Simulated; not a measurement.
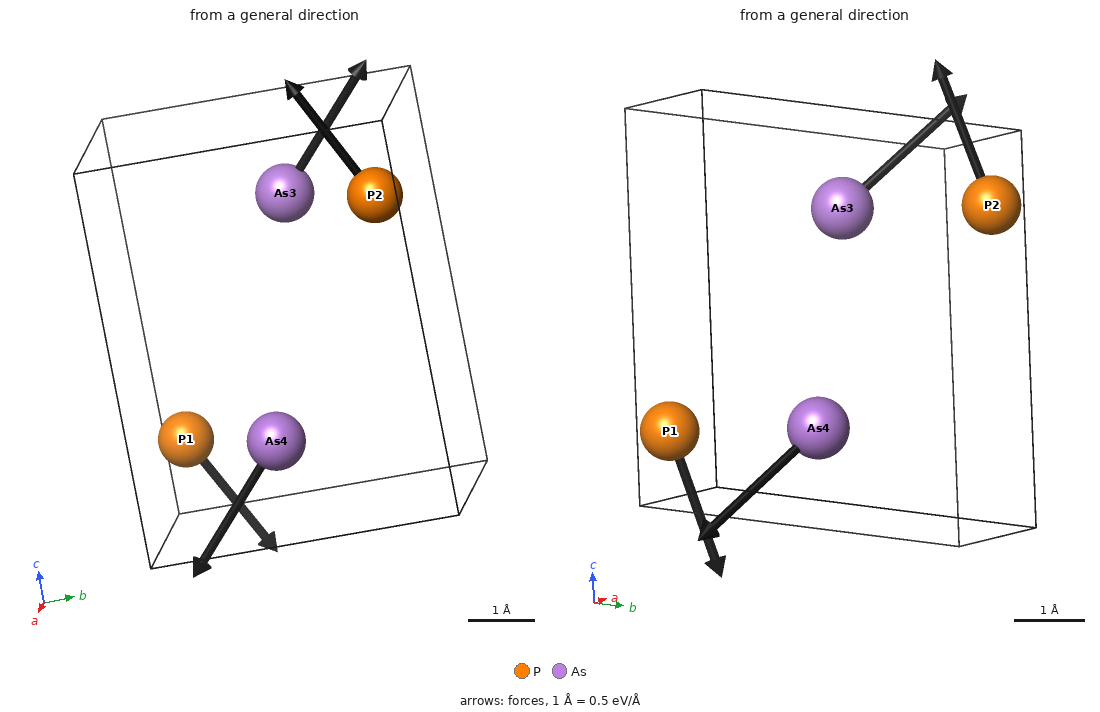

View from two general directions, drawn as a spheres-only model. The cell (the run's own, in a reduced setting) is drawn as a box. The arrows are the computed forces on the atoms.

System: AsP. The numbers come from DFT PBEsol, scalar-relativistic, plane waves, PAW, using E_cut = 420 eV, k-points about 0.18 Å⁻¹ apart, Gaussian smearing of 0.05 eV, no spin polarisation.

Do the forces show a relaxed structure?

Answer. No. The atoms still feel forces of up to about 1 eV/Å, far above a usual threshold of 0.01 to 0.03 eV/Å.

How do the mean forces compare between the elements?

Answer. Mean magnitudes: about As 1 eV/Å, P 0.93 eV/Å.

The model was built from a structure listed in the Materials Project. The cell was then strained or its atoms displaced on purpose. The program was used for an electronic-structure calculation on it.

Run time: the PBEsol single point behind this (4 atoms in its input) took 32 s (wall time) on one thread (processor not recorded). Command: `dft run input.yaml --threads 1 --pin off --max-ram 1331MiB --backend cpu --events-out ev --progress --plain --runs-dir out`. The program was a development build.
